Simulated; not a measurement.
# Energy of Al2O3 along a shift of atoms along one path

System: Al2O3 (Pnnm, 10 atoms in the cell).
Method: DFT r2SCAN, scalar-relativistic, plane waves, PAW, no spin polarisation.

The 5 runs differ only in the geometry, by a shift of atoms along one path in a fixed cell. The shift s is measured from run 3: O9 moves along the Cartesian direction (0.93, 0.37, 0.00), and Al1, Al2, Al3, Al4, O5, O7 and O8 with it in fixed proportion. The structure derives from a Materials Project entry.

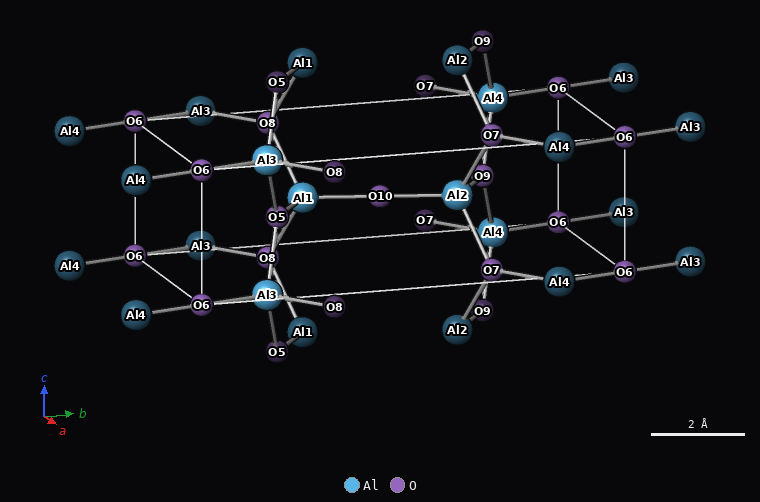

Figure 1. The structure of run 3 (ball-and-stick view of the cell of the calculation, seen slightly off an axis; neighbours outside the cell are drawn fainter; atoms are numbered from 1 in the order of the input). An atom can appear more than once, as a periodic image.

**Input of run 3**
```yaml
crystal:
  lattice:
    - [4.6289547859, 0.0, 0.0]
    - [0.0, 9.6087998337, 0.0]
    - [0.0, 0.0, 2.9954281795]
  atoms:
    - { symbol: Al, position: [0.4105145634, 0.3311705289, 0.5] }
    - { symbol: Al, position: [0.5894854366, 0.6688294711, 0.5] }
    - { symbol: Al, position: [0.9105145634, 0.1688294711, 0.0] }
    - { symbol: Al, position: [0.0894854366, 0.8311705289, 0.0] }
    - { symbol: O, position: [0.7266309565, 0.2214392674, 0.5] }
    - { symbol: O, position: [0.0, 0.0, 0.0] }
    - { symbol: O, position: [0.7733690435, 0.7214392674, 0.0] }
    - { symbol: O, position: [0.2266309565, 0.2785607326, 0.0] }
    - { symbol: O, position: [0.2733690435, 0.7785607326, 0.5] }
    - { symbol: O, position: [0.5, 0.5, 0.5] }
basis:
  ecutwfc: 500
kpoints:
  mp_grid: { grid: [6, 4, 8] }
hamiltonian:
  xc: r2scan
scf:
  occupations: { method: gaussian, width: 0.05 }
output:
  forces: true
  stress: true
  eigenvalues: true
```

Command:
```bash
dft run input.yaml --threads 2 --pin off --max-ram 5120MiB --backend cpu --events-out ev --progress --plain --runs-dir out
```

Lattice vectors (Å) and fractional positions of run 3:
```
   4.628955    0.000000    0.000000
   0.000000    9.608800    0.000000
   0.000000    0.000000    2.995428
Al  0.410515  0.331171  0.500000
Al  0.589485  0.668829  0.500000
Al  0.910515  0.168829  0.000000
Al  0.089485  0.831171  0.000000
O   0.726631  0.221439  0.500000
O   0.000000  0.000000  0.000000
O   0.773369  0.721439  0.000000
O   0.226631  0.278561  0.000000
O   0.273369  0.778561  0.500000
O   0.500000  0.500000  0.500000
```

Run 4 differs from it as follows:
```diff
-    - { symbol: Al, position: [0.4105145634, 0.3311705289, 0.5] }
-    - { symbol: Al, position: [0.5894854366, 0.6688294711, 0.5] }
-    - { symbol: Al, position: [0.9105145634, 0.1688294711, 0.0] }
-    - { symbol: Al, position: [0.0894854366, 0.8311705289, 0.0] }
-    - { symbol: O, position: [0.7266309565, 0.2214392674, 0.5] }
+    - { symbol: Al, position: [0.4016282785, 0.3319118316, 0.5] }
+    - { symbol: Al, position: [0.5983717215, 0.6680881684, 0.5] }
+    - { symbol: Al, position: [0.9016282785, 0.1680881684, 0.0] }
+    - { symbol: Al, position: [0.0983717215, 0.8319118316, 0.0] }
+    - { symbol: O, position: [0.7145998835, 0.2191157032, 0.5] }
-    - { symbol: O, position: [0.7733690435, 0.7214392674, 0.0] }
-    - { symbol: O, position: [0.2266309565, 0.2785607326, 0.0] }
-    - { symbol: O, position: [0.2733690435, 0.7785607326, 0.5] }
+    - { symbol: O, position: [0.7854001165, 0.7191157032, 0.0] }
+    - { symbol: O, position: [0.2145998835, 0.2808842968, 0.0] }
+    - { symbol: O, position: [0.2854001165, 0.7808842968, 0.5] }
```

**Results, with one run withheld**

| run | shift s of O9 (Å) | free energy per atom, from the lowest run given (meV) | pressure (GPa) | gap on the mesh (eV) | force along the path (eV/Å) |
| --- | --- | --- | --- | --- | --- |
| 1 | −0.1500 | 0.91 | 1.39 | 4.16 | 0.148 |
| 2 | −0.0900 | 0.19 | 0.77 | 4.14 | 0.088 |
| 3 | 0.0000 | 0.00 | −0.43 | 4.11 | −0.058 |
| 4 | 0.0600 | ? | ? | ? | ? |
| 5 | 0.0900 | 1.50 | −1.92 | 4.05 | −0.293 |

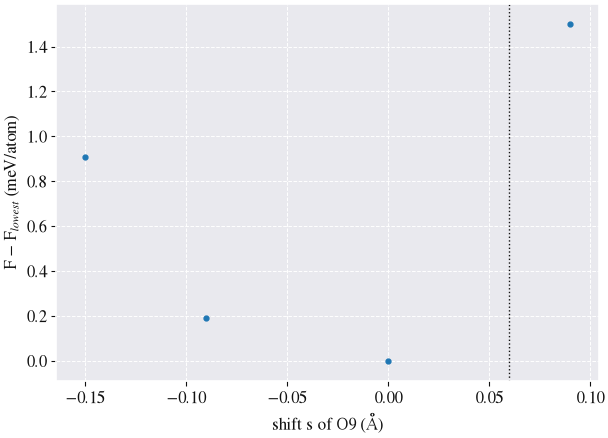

Figure 2. Free energy per atom of the runs given; the dotted line marks run 4.

Fit the runs given and predict run 4.

A quadratic polynomial in the coordinate, fitted to the 4 runs given, misses them by at most 0.08 meV per atom. With x = s + 0.0375, it reads F = −0.093862 + 0.87084 x + 89.961 x² (meV per atom). At run 4 it gives 0.85 meV per atom, and the run itself gives 0.76. The slope of the fit gives a force −dF/ds of −0.184 eV/Å along the path (summed over the atoms that move), and the printed forces give −0.203 eV/Å. The fit has its minimum at s = −0.0423 Å. The gap on the mesh goes, without turning, from 4.16 eV in run 1 to 4.05 eV in run 5; run 4 has 4.08 eV. These are gaps of this functional on this mesh, which can miss the band edges; they aren't the measured gap.

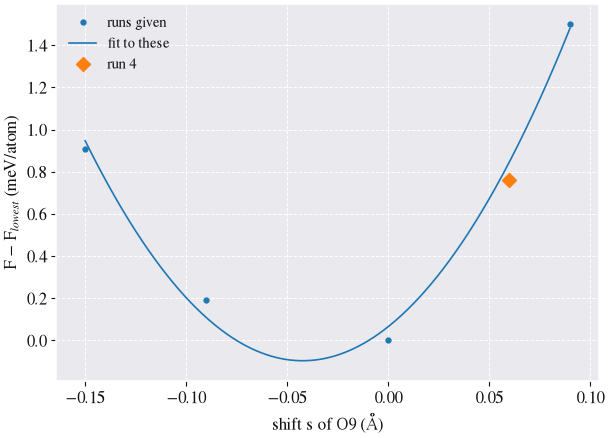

Figure 3. The fit and the withheld run.

**Output, shortened to warnings, some set-up lines, iterations and results (run 4)**
```
Basis set: ecut = 500 eV, 3421 PW (Γ), exchange–correlation on 144×288×96 points (64 copies of the dense FFT grid, shifted against one another)
Symmetry: 8 space group operations
k-points: 60 of 192
Initial density: superposition of atomic densities (neutral atoms: chi_scale 0, normalization atom), corrected by the library's trained network
[...]
SCF iter   1: F=—  HF=-5588.996167 eV  |F-HF|=—  |Δ(HF+E_count)|=         —  Δρ=6.24e-3  dr2=5.51e-2  dr2_τ=6.10e-1  ethr=1.77e-3  ⟨swp⟩=6.6  Hψ=10458  notcnv=0  defer=16
SCF iter   2: F=—  HF=-5589.286916 eV  |F-HF|=—  |Δ(HF+E_count)|=   2.91e-1  Δρ=3.99e-3  dr2=1.30e-2  dr2_τ=1.62e-3  ethr=1.15e-4  ⟨swp⟩=3.0  Hψ=4751  notcnv=0  defer=190
SCF iter   3: F=—  HF=-5589.284989 eV  |F-HF|=—  |Δ(HF+E_count)|=   1.93e-3  Δρ=1.02e-3  dr2=1.52e-3  dr2_τ=2.08e-4  ethr=2.70e-5  ⟨swp⟩=2.5  Hψ=3108  notcnv=0  defer=130
SCF iter   4: F=—  HF=-5589.284728 eV  |F-HF|=—  |Δ(HF+E_count)|=   2.61e-4  Δρ=4.16e-4  dr2=1.75e-4  dr2_τ=3.17e-5  ethr=3.17e-6  ⟨swp⟩=2.0  Hψ=3050  notcnv=0  defer=130
SCF iter   5: F=—  HF=-5589.284706 eV  |F-HF|=—  |Δ(HF+E_count)|=   2.19e-5  Δρ=1.10e-4  dr2=2.17e-5  dr2_τ=1.58e-6  ethr=3.64e-7  ⟨swp⟩=2.0  Hψ=3050  notcnv=0  defer=130
SCF iter   6: F=—  HF=-5589.284712 eV  |F-HF|=—  |Δ(HF+E_count)|=   6.35e-6  Δρ=3.45e-5  dr2=2.19e-6  dr2_τ=8.70e-8  ethr=4.53e-8  ⟨swp⟩=2.3  Hψ=3005  notcnv=0  defer=130
SCF iter   7: F=—  HF=-5589.284713 eV  |F-HF|=—  |Δ(HF+E_count)|=   6.42e-7  Δρ=1.48e-5  dr2=3.22e-7  dr2_τ=1.00e-8  ethr=4.57e-9  ⟨swp⟩=2.1  Hψ=3288  notcnv=0  defer=130
SCF iter   8: F=-5589.284713 eV  HF=-5589.284713 eV  |F-HF|=3.88e-9  |Δ(HF+E_count)|=   2.44e-8  Δρ=3.32e-6  dr2=1.71e-8  dr2_τ=2.94e-10  ethr=2.08e-10  ⟨swp⟩=10.7  Hψ=8730  …
SCF 1 converged in 8 iterations: F = -5589.284713 eV  dr2 = 1.71e-8
SCF converged after 8 iterations
Free energy (F): -5589.284713 eV
Harris-Foulkes:  -5589.284713 eV  (|F-HF|=3.88e-9)
Internal energy: -5589.284713 eV  (E = F + TS)
E sigma→0 (E₀):  -5589.284713 eV
Fermi energy:    4.912769 eV
--- Per-component energies (eV) ---
  E_band       = -210.651952
  E_kinetic    = 1177.084159
  E_local      = -2986.655462  (includes V_loc(G=0)·N_el)
  E_nonlocal   = 322.170486
  E_hartree    = 1120.358841
  E_xc         = -594.220976
  E_vxc        = -770.623871  (∫ρ·V_xc dr)
  E_paw        = -2857.881206  (= ΣΔE_a)
  E_vpaw       = -241.944137  (= ΣTr[D̂ρ^β])
  E_aug_tail   = 0.006212  (compensation charges beyond the density's cutoff)
  E_vtau       = 48.586697  (kinetic-family band-sum trace: ∫τ·v_τ [+ j·A + Jᵃ·Aᵃ] dr)
  E_ewald      = -1769.714690
  E_core_change = -0.432078  (= ΣΔE_core)
  E_smearing   = -0.000000  (= −TS)
  E_closure    = 0.000000  (closes the sum)
  Σ components = -5589.284713   (vs F -5589.284713, Δ=0.00e0)
--- Forces (eV/Å), atoms counted from 1 ---
  atom   1  Al     0.03492167     0.01535540    -0.00000000
  atom   2  Al    -0.03492167    -0.01535540     0.00000000
  atom   3  Al     0.03492167    -0.01535540    -0.00000000
  atom   4  Al    -0.03492167     0.01535540     0.00000000
  atom   5  O      0.02426465     0.01636428     0.00000000
  atom   6  O      0.00000000     0.00000000     0.00000000
  atom   7  O     -0.02426465     0.01636428    -0.00000000
  atom   8  O      0.02426465    -0.01636428     0.00000000
  atom   9  O     -0.02426465    -0.01636428    -0.00000000
  atom  10  O     -0.00000000     0.00000000     0.00000000
  max |Σ_I F_I| component: 6.94e-18 eV/Å
--- Stress (GPa, compression-positive) ---
       -1.517025      -0.000000       0.000000
       -0.000000      -1.766326       0.000000
        0.000000       0.000000      -0.902196
  P = ⅓ Tr σ = -1.3952 GPa (-13.952 kbar)
```

Cost: 5 timed runs behind this (r2SCAN single point; inputs of 10 atoms) needed 18 to 21 s of wall time each (median 18 s), on 2 threads of Intel Xeon Platinum 8259CL (Skylake/Cascade Lake). The hosts were shared, and the program was a development build.
